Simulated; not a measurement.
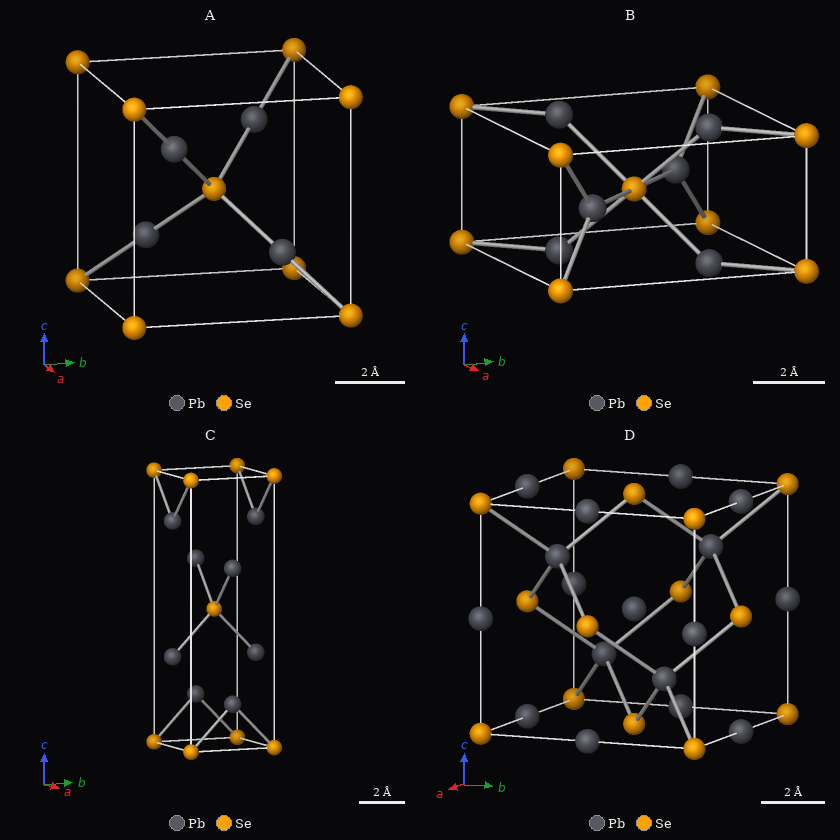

Four structures of Pb₂Se, each relaxed to rest (conventional cells in solid outline, small ones repeated, each panel with its own scale). Method: DFT PBE, scalar-relativistic, plane waves, PAW, without spin polarisation.

### Give the type and space group of each panel.

A: cuprite (Cu₂O) type, Pn-3m; B: 6 atoms a cell on a primitive tetragonal lattice, P4_2/mnm; C: 6 atoms a cell on a primitive tetragonal lattice, P4_2/nmc; D: 12 atoms a cell on a face-centred cubic lattice, F-43m.

### Which of these is lowest in energy, and how far above it do the others lie?

C, then B (+153 meV/atom), D (+281 meV/atom) and A (+494 meV/atom), energies at zero smearing.

### Collect the results in a table.

| panel | structure | E − E(lowest) (meV/atom) | volume (Å³/atom) | gap (eV) |
| --- | --- | --- | --- | --- |
| C | P4_2/nmc | 0 | 33.7 | metal |
| B | P4_2/mnm | 153 | 36.3 | metal |
| D | F-43m | 281 | 33.8 | metal |
| A | Pn-3m | 494 | 46.8 | metal |

Some of these may be structure types tried for this composition rather than known phases, and the most stable form need not be among them. Gaps are taken on the k-mesh, the band path or extra points of each run.

Time and hardware: 4 timed runs behind this (PBE cell relaxation; inputs of 3 to 6 atoms) took 19 s to 4.5 min of wall time each, on one thread of Arm Neoverse V1 (where recorded). Launch command of the longest: `dft run input.yaml --threads 1 --pin off --max-ram 2560MiB --backend cpu --events-out ev --progress --plain --runs-dir out`. Some hosts were shared with other jobs. The program was a development build.
